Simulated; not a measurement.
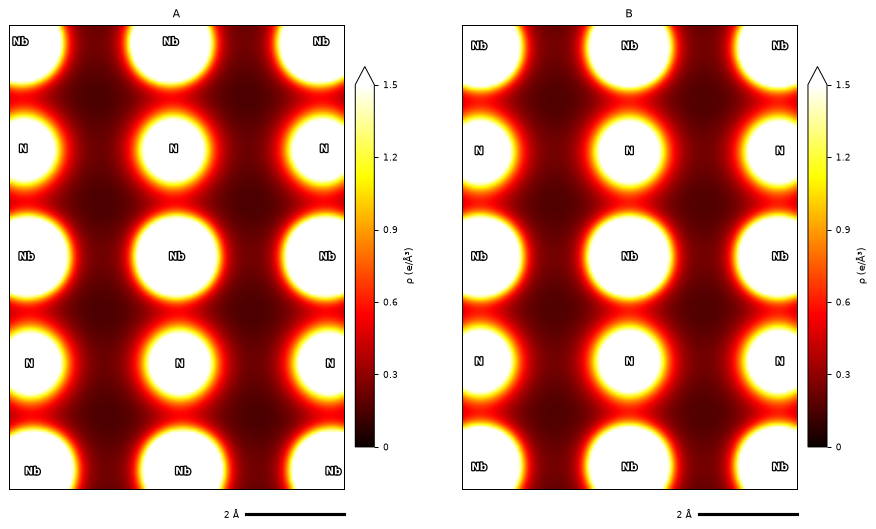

NbN. The valence charge density (pseudo) of two cells that differ in size and shape, on the (101̄) plane of each (indices in the axes of the calculation cell), at one length scale and on one colour scale: A has 10.6 Å³ an atom and B 10.1.

Level of theory: DFT, PBEsol, PAW with the program's default frozen-core files, scalar-relativistic.

In a PAW calculation such maps are meaningful between the atoms, not at the nuclei.

The larger cell:

```yaml
crystal:
  lattice:
    - [-0.04389, 2.17256, 2.17256]
    - [2.17256, -0.04389, 2.17256]
    - [2.17256, 2.17256, -0.04389]
  atoms:
    - { symbol: Nb, position: [0.50000, 0.50000, 0.50000] }
    - { symbol: N, position: [0.00000, 0.00000, 0.00000] }
```

The smaller cell: a = 3.073 Å, b = 3.073 Å, c = 3.041 Å, α = 60.34°, β = 60.34°, γ = 59.33°.

Question: What does the compression do to the bonding and the properties?

Answer: From the larger cell to the smaller, the shortest Nb–N contact goes from 2.19 to 2.15 Å, and the density at its midpoint from 0.56 to 0.61 e/Å³; the pressure goes from −1.8 to 13 GPa.

Of two timed runs behind this (inputs of 2 atoms), the shorter needed 6 s of wall time and the longer 6.7 s, on one thread of Intel Xeon Platinum 8488C (Sapphire Rapids). The hosts were shared, so the times are rough. The program was a development build.
